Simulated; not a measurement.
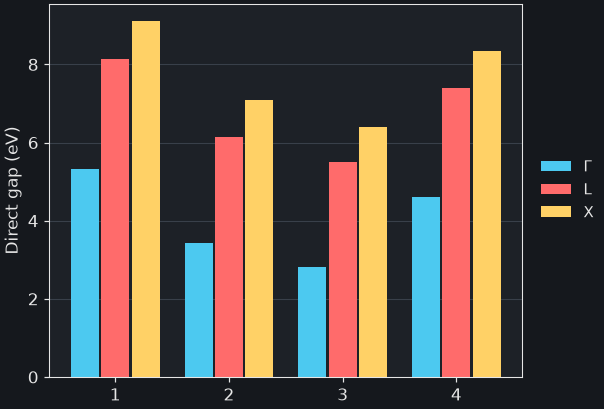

Direct gap at each named k point, by several methods on one cell of ZnGa$_{2}$O$_{4}$, space group Fd-3m, 14 atoms in the primitive cell, relaxed with r2SCAN; cubic a = 8.328 Å. All runs are without spin-orbit coupling and carry no moments. The cell is at 8 GPa in PBE. The smallest gap is indirect or lies off these points.

Q: Which column is which method? They are PBE0, HSE06, PBE and r2SCAN.

A: 1 is PBE0; 2 is r2SCAN; 3 is PBE; 4 is HSE06.

```csv
method,program,Γ (eV),L (eV),X (eV)
PBE,unnamed code,2.82,5.49,6.40
r2SCAN,unnamed code,3.42,6.15,7.08
HSE06,unnamed code,4.61,7.39,8.34
PBE0,unnamed code,5.31,8.14,9.10
```

Q: Does HSE06 open these direct gaps by one amount over PBE?

A: The shifts are +1.79 eV at Γ, +1.90 eV at L and +1.94 eV at X, and at points that aren't plotted +2.01 eV (W) and +1.97 eV (K): over the named points that both runs hold, a spread of 0.22 eV on a mean of 1.92 eV, so one shift describes them only roughly.

Settings. PBE: built-in PAW set, 6×6×6 k mesh, 420 eV cutoff, Fermi-Dirac smearing of 0.02 eV. r2SCAN: built-in PAW set, 6×6×6 k mesh, 500 eV cutoff, fixed occupations. HSE06: built-in PAW set, 4×4×4 k mesh, 420 eV cutoff, fixed occupations. PBE0: built-in PAW set, 4×4×4 k mesh, 420 eV cutoff, fixed occupations.

The cell comes from a database of computed structures, and whether it is the stable form of this composition wasn't checked. r2SCAN, HSE06 and PBE0: the PAW data sets were made with another functional. LDA, GGA and most meta-GGA functionals understate gaps. Over all k points computed the smallest gap is 2.63 eV in PBE, 3.23 eV in r2SCAN, 4.40 eV in HSE06 and 5.11 eV in PBE0.

Wall-clock times with 14 atoms in the input: PBE band structure, 3 s; r2SCAN single point, 7.7 s; HSE06 single point, 1.8 min; PBE0 single point, 1.8 min. They ran on one NVIDIA H100 GPU, with 2 threads of AMD EPYC 7R13 (Zen 3). The times give a sense of scale, and aren't a controlled comparison. The hosts were shared with other jobs. The program was a development build.
